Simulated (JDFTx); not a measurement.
Single-point calculation at one volume of an equation of state, with input and output: ZrSe₂

System: ZrSe₂ (3 atoms in the cell).
Method: Kohn-Sham DFT of a periodic cell, PBEsol, PseudoDojo-SR-PBEsol-0.4.1-standard, no spin polarisation (JDFTx 1.7.0 (patched build)).

The structure derives from an entry of the Crystallography Open Database. It belongs to a series of runs on one base structure; here: volume scaled by 0.98.

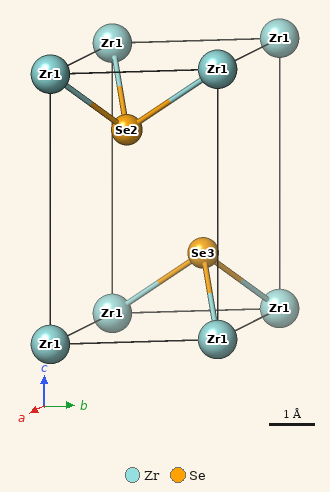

Fig. 1: The input geometry (ball-and-stick view of the cell of the calculation, seen slightly off an axis; atoms are numbered from 1 in the order of the input). An atom can appear more than once, as a periodic image. Near neighbours in the periodic cell (some may lie outside the picture): Zr has 6 Se at 2.67 Å; Se has 3 Zr at 2.67 Å.

Results in brief

```tsv
quantity	value
outcome	converged
space group (tolerance 0.01 Å)	P-3m1 (164)
electrons treated	44
free energy	−7356.3464 eV
Fermi energy	9.433 eV
gap on the k-point mesh	0.33 eV
pressure	0.44 GPa
largest force (length of the vector)	0.311 eV/Å
hardware	1 thread of Intel Xeon @ 2.50GHz (Skylake/Cascade Lake), 32 GiB of memory available, shared host
wall time	12 min
peak memory	0.43 GiB
```

The input
```
lattice \
    7.1290093779    -3.5645046889     0.0000000000 \
    0.0000000000     6.1739032250     0.0000000000 \
    0.0000000000     0.0000000000    11.6226503600
coords-type Lattice
ion Zr     0.0000000000     0.0000000000     0.0000000000 1
ion Se     0.6666666667     0.3333333333     0.7500000000 1
ion Se     0.3333333333     0.6666666667     0.2500000000 1

ion-species pseudo/Zr.upf
ion-species pseudo/Se.upf
elec-cutoff 43 344
elec-ex-corr gga-PBEsol
kpoint-folding 8 8 5
elec-smearing Fermi 0.0018374661
elec-n-bands 30
electronic-SCF nIterations 100 energyDiffThreshold 1e-09
electronic-minimize nIterations 30 energyDiffThreshold 1e-7
forces-output-coords Cartesian

dump-name run.$VAR
dump End Ecomponents EigStats BandEigs Kpoints Forces Stress ElecDensity Dtot KEdensity
```

Run as:
```bash
jdftx -c 1 -i ZrSe2.in -o ZrSe2.out
```

What the program printed
```
*************** JDFTx 1.7.0 (patched build) ***************

Input parsed successfully to the following command list (including defaults):
[... the input with its defaults ...]

---------- Setting up symmetries ----------

Found 24 point-group symmetries of the bravais lattice
Found 12 space-group symmetries with basis
Applied RMS atom displacement 3.36065e-10 bohrs to make symmetries exact.

---------- Initializing the Grid ----------
R =
[      7.12901      -3.5645            0  ]
[            0       6.1739            0  ]
[            0            0      11.6227  ]
unit cell volume = 511.557
G =
[   0.881355    0.50885         -0  ]
[          0     1.0177          0  ]
[          0         -0   0.540598  ]
Minimum fftbox size, Smin = [  60  60  100  ]
Chosen fftbox size, S = [  60  60  100  ]

---------- Initializing tighter grid for wavefunction operations ----------
R =
[      7.12901      -3.5645            0  ]
[            0       6.1739            0  ]
[            0            0      11.6227  ]
unit cell volume = 511.557
G =
[   0.881355    0.50885         -0  ]
[          0     1.0177          0  ]
[          0         -0   0.540598  ]
Minimum fftbox size, Smin = [  44  44  72  ]
Chosen fftbox size, S = [  48  48  72  ]

---------- Exchange Correlation functional ----------
Initalized PBEsol GGA exchange.
Initalized PBEsol GGA correlation.

---------- Setting up pseudopotentials ----------
Width of ionic core gaussian charges (only for fluid interactions / plotting) set to 0

Reading pseudopotential file 'pseudo/Zr.upf':
  'Zr' pseudopotential, 'PBESOL' functional
  Generated using ONCVPSP code by D. R. Hamann
  12 valence electrons, 4 orbitals, 6 projectors, 1001 radial grid points, with lMax = 2
    4S    l: 0   occupation:  2.0   eigenvalue: -2.001217
    4P    l: 1   occupation:  6.0   eigenvalue: -1.191752
    4D    l: 2   occupation:  2.0   eigenvalue: -0.132729
    5S    l: 0   occupation:  2.0   eigenvalue: -0.164081
  Core radius for overlap checks: 1.48 bohrs.

Reading pseudopotential file 'pseudo/Se.upf':
  'Se' pseudopotential, 'PBESOL' functional
  Generated using ONCVPSP code by D. R. Hamann
  16 valence electrons, 3 orbitals, 6 projectors, 1001 radial grid points, with lMax = 2
    3D    l: 2   occupation: 10.0   eigenvalue: -1.952113
    4S    l: 0   occupation:  2.0   eigenvalue: -0.635470
    4P    l: 1   occupation:  4.0   eigenvalue: -0.239251
  Core radius for overlap checks: 1.83 bohrs.

Initialized 2 species with 3 total atoms.

Folded 1 k-points by 8x8x5 to 320 k-points.

---------- Setting up k-points, bands, fillings ----------
Reduced to 40 k-points under symmetry.
Computing the number of bands and number of electrons
Calculating initial fillings.
nElectrons:  44.000000   nBands: 30   nStates: 40

----- Setting up reduced wavefunction bases (one per k-point) -----
average nbasis = 6888.647 , ideal nbasis = 6889.550

---------- Setting up ewald sum ----------
Optimum gaussian width for ewald sums = 2.656774 bohr.
Real space sum over 1521 unit cells with max indices [  6  6  4  ]
Reciprocal space sum over 2873 terms with max indices [  6  6  8  ]

---------- Allocating electronic variables ----------
Initializing wave functions:  linear combination of atomic orbitals
Note: number of bands (30) exceeds available atomic orbitals (28)
Zr pseudo-atom occupations:   s ( 2 2 )  p ( 6 )  d ( 2 )
Se pseudo-atom occupations:   s ( 2 )  p ( 4 )  d ( 10 )
	FillingsUpdate:  mu: +0.314393514  nElectrons: 44.000000
LCAOMinimize: Iter:   0  F: -270.1828890781469568  |grad|_K:  3.650e-03  alpha:  1.000e+00
	FillingsUpdate:  mu: +0.331888132  nElectrons: 44.000000
LCAOMinimize: Iter:   1  F: -270.2132458788081522  |grad|_K:  2.739e-03  alpha:  7.031e-02  linmin: -3.325e-01  cgtest:  9.518e-01
LCAOMinimize: Encountered beta<0, resetting CG.
[... 16 lines of inner loops ...]
	FillingsUpdate:  mu: +0.357669674  nElectrons: 44.000000
LCAOMinimize: Iter:   7  F: -270.2458367859505302  |grad|_K:  9.183e-08  alpha:  7.632e-01  linmin:  1.349e-03  cgtest:  4.251e-02
LCAOMinimize: Encountered beta<0, resetting CG.
LCAOMinimize: Converged (|Delta F|<1.000000e-06 for 2 iters).

-------- Electronic minimization -----------
Will mix electronic density at each iteration.
	FillingsUpdate:  mu: +0.357669674  nElectrons: 44.000000
	FillingsUpdate:  mu: +0.346232191  nElectrons: 44.000000
SCF: Cycle:  0   F: -270.280550370090793   dF: -3.471e-02   |Residual|: 1.037e-01   |deigs|: 7.538e-02
	FillingsUpdate:  mu: +0.345169179  nElectrons: 44.000000
SCF: Cycle:  1   F: -270.335205804630391   dF: -5.466e-02   |Residual|: 4.866e-02   |deigs|: 1.279e-02
	FillingsUpdate:  mu: +0.345102546  nElectrons: 44.000000
SCF: Cycle:  2   F: -270.339731717676159   dF: -4.526e-03   |Residual|: 1.969e-02   |deigs|: 3.991e-03
	FillingsUpdate:  mu: +0.345749896  nElectrons: 44.000000
SCF: Cycle:  3   F: -270.340697198629357   dF: -9.655e-04   |Residual|: 7.303e-03   |deigs|: 8.186e-04
	FillingsUpdate:  mu: +0.346273626  nElectrons: 44.000000
SCF: Cycle:  4   F: -270.340732127302658   dF: -3.493e-05   |Residual|: 2.677e-03   |deigs|: 7.464e-04
	FillingsUpdate:  mu: +0.346567252  nElectrons: 44.000000
SCF: Cycle:  5   F: -270.340741240447301   dF: -9.113e-06   |Residual|: 8.185e-04   |deigs|: 4.363e-04
	FillingsUpdate:  mu: +0.346641271  nElectrons: 44.000000
SCF: Cycle:  6   F: -270.340742024024905   dF: -7.836e-07   |Residual|: 2.731e-04   |deigs|: 1.227e-04
	FillingsUpdate:  mu: +0.346653964  nElectrons: 44.000000
SCF: Cycle:  7   F: -270.340742381655730   dF: -3.576e-07   |Residual|: 5.733e-05   |deigs|: 4.006e-05
	FillingsUpdate:  mu: +0.346653813  nElectrons: 44.000000
SCF: Cycle:  8   F: -270.340742484244345   dF: -1.026e-07   |Residual|: 3.688e-05   |deigs|: 2.910e-05
	FillingsUpdate:  mu: +0.346656521  nElectrons: 44.000000
SCF: Cycle:  9   F: -270.340742529677300   dF: -4.543e-08   |Residual|: 2.146e-05   |deigs|: 4.808e-05
	FillingsUpdate:  mu: +0.346655907  nElectrons: 44.000000
SCF: Cycle: 10   F: -270.340742548097921   dF: -1.842e-08   |Residual|: 6.620e-06   |deigs|: 2.775e-05
	FillingsUpdate:  mu: +0.346655266  nElectrons: 44.000000
SCF: Cycle: 11   F: -270.340742556294913   dF: -8.197e-09   |Residual|: 3.523e-06   |deigs|: 2.474e-05
	FillingsUpdate:  mu: +0.346655296  nElectrons: 44.000000
SCF: Cycle: 12   F: -270.340742560765136   dF: -4.470e-09   |Residual|: 3.498e-06   |deigs|: 2.892e-05
	FillingsUpdate:  mu: +0.346655283  nElectrons: 44.000000
SCF: Cycle: 13   F: -270.340742562465095   dF: -1.700e-09   |Residual|: 4.650e-06   |deigs|: 1.401e-05
	FillingsUpdate:  mu: +0.346655294  nElectrons: 44.000000
SCF: Cycle: 14   F: -270.340742563382776   dF: -9.177e-10   |Residual|: 8.515e-06   |deigs|: 2.132e-05
	FillingsUpdate:  mu: +0.346655235  nElectrons: 44.000000
SCF: Cycle: 15   F: -270.340742563791764   dF: -4.090e-10   |Residual|: 4.256e-06   |deigs|: 1.236e-05
SCF: Converged (|Delta E|<1.000000e-09 for 2 iters).

Setting wave functions to eigenvectors of Hamiltonian

# Stress tensor in Cartesian coordinates [Eh/a0^3]:
[  6.58781e-06            0            0  ]
[            0  6.58781e-06            0  ]
[            0            0 -5.75421e-05  ]

# Ionic positions in lattice coordinates:
ion Zr   0.000000000000000   0.000000000000000   0.000000000000000 1
ion Se   0.666666666666667   0.333333333333333   0.750000000000000 1
ion Se   0.333333333333333   0.666666666666667   0.250000000000000 1

# Forces in Cartesian coordinates:
force Zr   0.000000000000000   0.000000000000000   0.000000000000000 1
force Se   0.000000000000000   0.000000000000000  -0.006052978619545 1
force Se  -0.000000000000000  -0.000000000000000   0.006052978619548 1

# Energy components:
   Eewald =     -159.9519322478787444
       EH =       85.0693446348901574
     Eloc =     -231.4609102559772680
      Enl =      -99.7055878948476533
      Exc =      -57.9175952069081035
 Exc_core =       22.6220066307419252
       KE =      171.0039587977508404
-------------------------------------
     Etot =     -270.3407155422289065
       TS =        0.0000270215628403
-------------------------------------
        F =     -270.3407425637917640

IonicMinimize: Iter:   0  F: -270.340742563791764  |grad|_K:  2.853e-03
IonicMinimize: None of the convergence criteria satisfied after 0 iterations.

#--- Lowdin population analysis ---
# oxidation-state Zr +0.645
# oxidation-state Se -0.261 -0.261

Dumping 'run.eigStats' ...
	eMin: -1.471721 at state 1 ( [ +0.000000 +0.000000 +0.200000 ] spin 0 )
	HOMO: +0.341002 at state 0 ( [ +0.000000 +0.000000 +0.000000 ] spin 0 )
	mu  : +0.346655
	LUMO: +0.353178 at state 20 ( [ +0.000000 +0.500000 +0.400000 ] spin 0 )
	eMax: +0.687293 at state 14 ( [ +0.000000 +0.375000 +0.200000 ] spin 0 )
	HOMO-LUMO gap: +0.012176
	Optical gap  : +0.036948 at state 0 ( [ +0.000000 +0.000000 +0.000000 ] spin 0 )
Done!
```

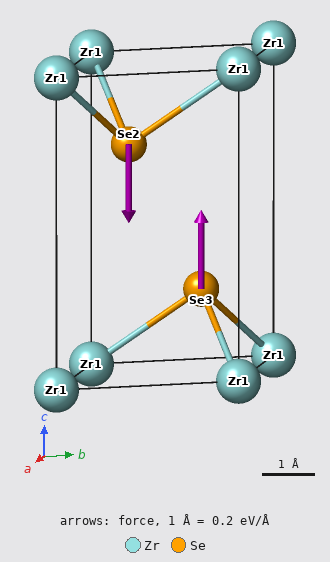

Fig. 2: Forces on the atoms as pink arrows (ball-and-stick view of the cell of the calculation, seen slightly off an axis; atoms are numbered from 1 in the order of the input). The largest act on Se2, Se3 (0.31 eV/Å). The geometry is not a stationary point of this energy.
